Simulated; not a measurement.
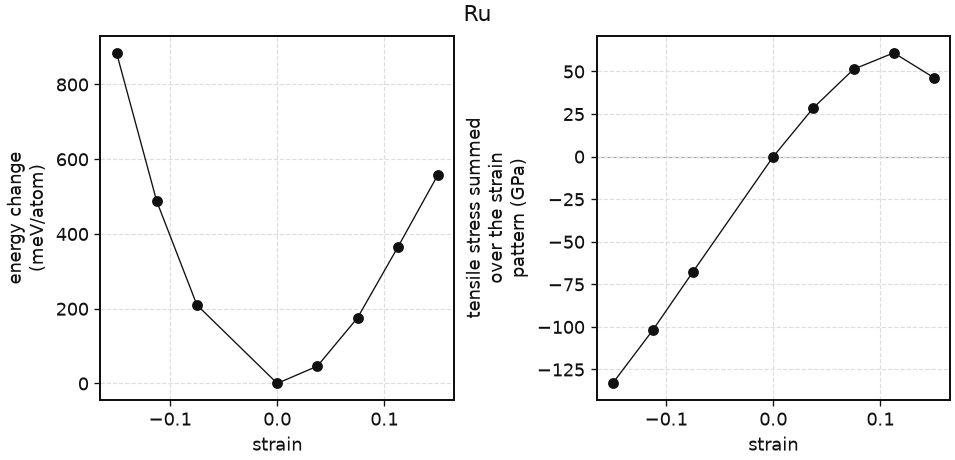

The picture above shows the energy change and tensile stress summed over the strain pattern against strain for Ru, space group P6_3/mmc (No. 194).

Starting cell:
```xyz
2
Lattice="2.7058 0.0000 0.0000 -1.3529 2.3433 0.0000 0.0000 0.0000 4.2819" Properties=species:S:1:pos:R:3 pbc="T T T"
Ru    0.0000    1.5622    1.0705
Ru    1.3529    0.7811    3.2114
```

How it was computed, with an electronic-structure code: homogeneous strain of a crystal along one Voigt pattern with engineering shear, fractional coordinates fixed, by plane-wave density functional theory with PAW datasets, free energies less that of the undisturbed cell; scalar-relativistic. Level: PBEsol, no spin polarisation.

wave cutoff 420 eV; k mesh 24×24×12; occupations Gaussian; smearing width 0.15 eV; k shift (0, 0, 0) (mesh steps); start as given; strain pattern (1, -1, 0, 0, 0, 0) (xx yy zz yz xz xy with engineering shear).

> Is the starting structure at a minimum along this coordinate?

Yes: the energy rises on both sides of the starting structure, which is therefore a minimum along this path.

> How does the tensile stress summed over the strain pattern vary with strain?

It goes from −133 GPa at strain −0.1500 to 46 GPa at 0.1500, not monotonically, with a high of 61 GPa at 0.1125, and changes sign near 0.000.

Caveats: reference crystal is not relaxed.

The computed values:

| strain | energy change (meV/atom) | tensile stress summed over the strain pattern (GPa) |
| --- | --- | --- |
| −0.1500 | 884 | −133 |
| −0.1125 | 487 | −102 |
| −0.0750 | 210 | −68 |
| 0.0000 | 0 | 0 |
| 0.0375 | 46 | 29 |
| 0.0750 | 176 | 51 |
| 0.1125 | 364 | 61 |
| 0.1500 | 558 | 46 |

Timing: 8 of the runs behind this (PBEsol single point; inputs of 2 atoms) took 8.4 to 78 s of wall time each (median 57 s), on one thread of Arm Neoverse V2 or Intel Xeon at 2.5 GHz (Skylake/Cascade Lake). Launch command: `dft run input.yaml --threads 1 --pin off --max-ram 2560MiB --backend cpu --events-out ev --progress --plain --runs-dir out`. The hosts were shared with other jobs. The program was a development build.
